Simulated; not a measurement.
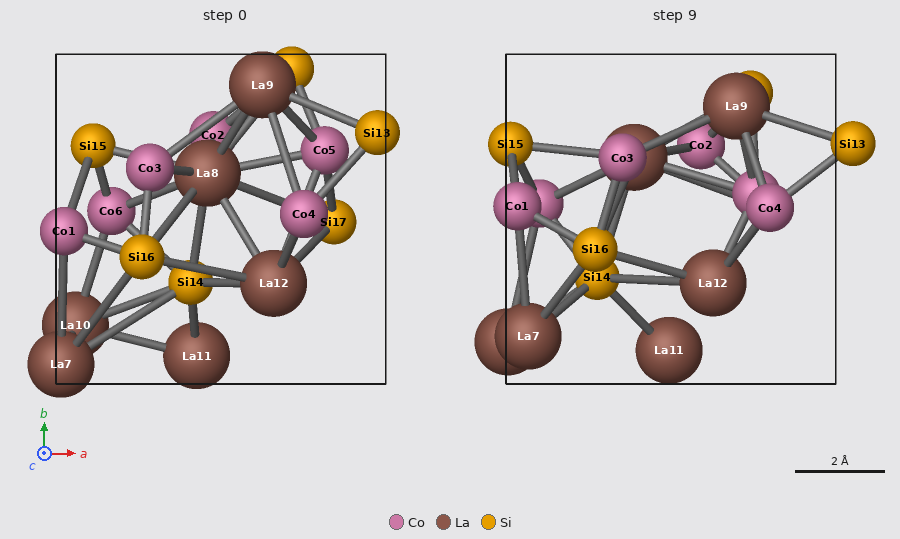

The structure of an amorphous cell of composition LaCoSi (coarse preliminary run) before (left) and after (right) a relaxation, at one scale.

Style: ball-and-stick. Shown: the cell of the calculation, along the c axis.

Level of theory: DFT PBE, scalar-relativistic, plane waves, PAW. Set-up: plane-wave cutoff 420 eV; k-point mesh 1 × 1 × 1; occupations gaussian; smearing width 0.1 eV; collinear spin; atoms relaxed in a fixed cell; force threshold 0.3 eV/Å; at most 10 steps.

Describe what moved and what it gained.

Answer. The relaxation stopped without meeting its thresholds, so the last structure isn't shown to be converged. It used up its limit of 10 steps. A Co atom moves most: 1.11 Å along [−1 −3 1]. Largest moves by element: Co 1.11 Å, Si 1.01 Å, La 0.89 Å. The lattice vectors keep their values. Among the contacts that change: Co–La 3.028 → 4.837 Å, Co–Si 3.458 → 2.306 Å, La–Si 4.590 → 3.464 Å, Co–La 2.534 → 3.597 Å. New bonds form, among them: Co–Co (2.99 → 2.47 Å), Co–Co (3.20 → 2.26 Å), Co–Co (3.25 → 2.46 Å), Co–Si (3.38 → 2.35 Å). Bonds break, among them: Co–La (2.53 → 3.60 Å), Co–La (3.03 → 4.84 Å). Bond angles that change, for instance: La–Co–Si 168.9° → 123.6°, Si–Co–Si 102.7° → 58.2°, Co–Si–La 74.9° → 117.1°. The energy falls by 639 meV per atom in 9 geometry steps. Largest force component: 3 eV/Å at the start, 0.55 eV/Å at the end. The program noted that the starting moments weren't kept. The run took 49 s on 8 threads of Arm Neoverse V2, with other jobs on the host, peak memory 0.74 GiB.

Limits of the set-up: the periodic images lie only 7.5 Å apart, so the values are limited by the cell's size.
